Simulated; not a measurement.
## Electronic structure of Cd16Te15Se (cell with a defect) in real space

```cif
data_structure
_symmetry_space_group_name_H-M 'P 1'
_symmetry_Int_Tables_number 1
_cell_length_a 11.4662
_cell_length_b 11.4662
_cell_length_c 11.4662
_cell_angle_alpha 109.471
_cell_angle_beta 109.471
_cell_angle_gamma 109.471
_cell_volume 1160.49
loop_
_atom_site_label
_atom_site_type_symbol
_atom_site_fract_x
_atom_site_fract_y
_atom_site_fract_z
_atom_site_occupancy
Cd1 Cd 0.01202 0.00000 0.00000 1
Cd2 Cd 0.00105 0.75105 0.25166 1
Cd3 Cd 0.25000 0.76202 0.00000 1
Cd4 Cd 0.99834 0.49938 0.49938 1
Cd5 Cd 0.25000 0.50062 0.24895 1
Cd6 Cd 0.49895 0.50062 0.00000 1
Cd7 Cd 0.00105 0.25166 0.75105 1
Cd8 Cd 0.25000 0.24895 0.50062 1
Cd9 Cd 0.48798 0.23798 0.23798 1
Cd10 Cd 0.75062 0.24895 0.00000 1
Cd11 Cd 0.25000 0.00000 0.76202 1
Cd12 Cd 0.49895 0.00000 0.50062 1
Cd13 Cd 0.75062 0.00000 0.24895 1
Cd14 Cd 0.50166 0.75105 0.75105 1
Cd15 Cd 0.74938 0.74834 0.49938 1
Cd16 Cd 0.74938 0.49938 0.74834 1
Se1 Se 0.25000 0.00000 0.00000 1
Te1 Te 0.25000 0.75086 0.24773 1
Te2 Te 0.49773 0.75086 0.00000 1
Te3 Te 0.25000 0.50000 0.50000 1
Te4 Te 0.49914 0.49687 0.24914 1
Te5 Te 0.75000 0.50000 0.00000 1
Te6 Te 0.25000 0.24773 0.75086 1
Te7 Te 0.49914 0.24914 0.49687 1
Te8 Te 0.74687 0.24914 0.24914 1
Te9 Te 0.00086 0.24773 0.00000 1
Te10 Te 0.49773 0.00000 0.75086 1
Te11 Te 0.75000 0.00000 0.50000 1
Te12 Te 0.00086 0.00000 0.24773 1
Te13 Te 0.75313 0.75227 0.75227 1
Te14 Te 0.00227 0.75227 0.50313 1
Te15 Te 0.00227 0.50313 0.75227 1
```

These are results of DFT PBE, scalar-relativistic, plane waves, PAW, not measurements.

In a PAW calculation such maps are meaningful between the atoms, not at the nuclei.

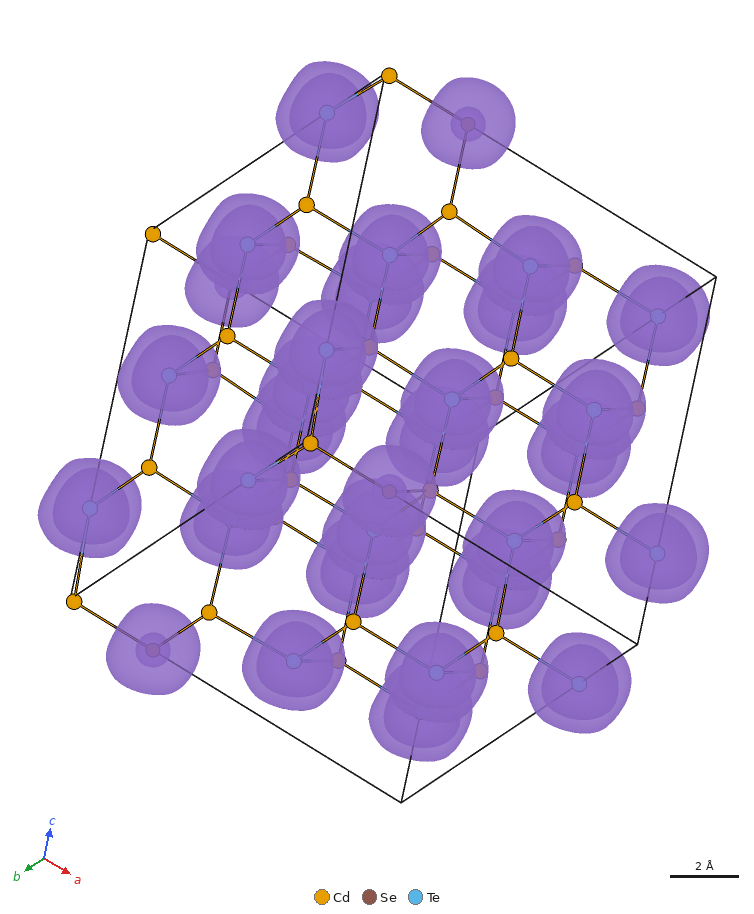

Figure 1. Isosurface of the electron localisation function at 0.6 (purple), seen at an oblique angle. Only the valence region is drawn (cores and ρ < 0.01 e/Å³ removed). Sticks mark near contacts.

Describe the localisation domains.

The surface consists of one region wrapped around Se (its valence shell) and 15 regions wrapped around Te (the valence shell of each), counted in one cell of 32 atoms. Regions shared between cells count once. Along the contacts the grid gives the following. Cd–Se (2.73 Å): the ELF is about 0.40 at the midpoint and 0.15 at its lowest between the atoms. Cd–Te (2.87 Å): the ELF is about 0.50 at the midpoint and 0.15 at its lowest between the atoms.

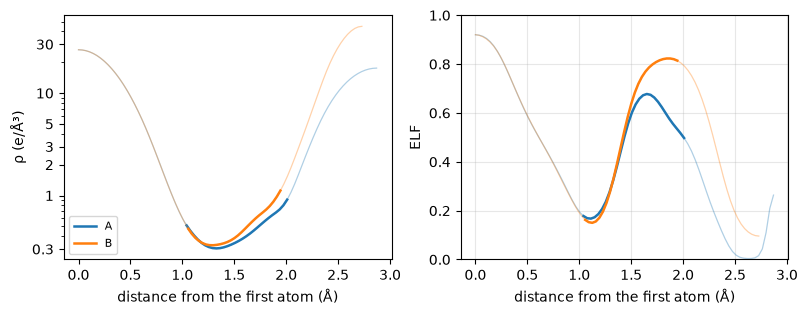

Figure 2. Valence pseudo-density and electron localisation function along straight lines between neighbouring atoms. Thin, pale parts lie inside the atomic spheres.

Which curve belongs to which contact (Cd–Se and Cd–Te)? The first atom named is at distance zero.

Curve A: Cd–Te (2.87 Å): the density is about 0.32 e/Å³ at the midpoint; the ELF is about 0.50 at the midpoint and 0.15 at its lowest between the atoms. Curve B: Cd–Se (2.73 Å): the density is about 0.33 e/Å³ at the midpoint; the ELF is about 0.40 at the midpoint and 0.15 at its lowest between the atoms.

Does the calculation make it a metal, or give it a gap?

It is gapped, with a Kohn–Sham gap of 2.0 eV at the computed k-points, an upper bound to the gap of this method.

Time and hardware: the PBE relaxation behind this (32 atoms in its input) took 1.9 min (wall time) on 8 threads of Arm Neoverse V1, with a peak memory of 3.9 GiB. The command was `dft run input.yaml --threads 8 --pin off --max-ram 16384MiB --backend cpu --events-out ev --progress --plain --runs-dir out`. The host was shared, and the program was a development build.
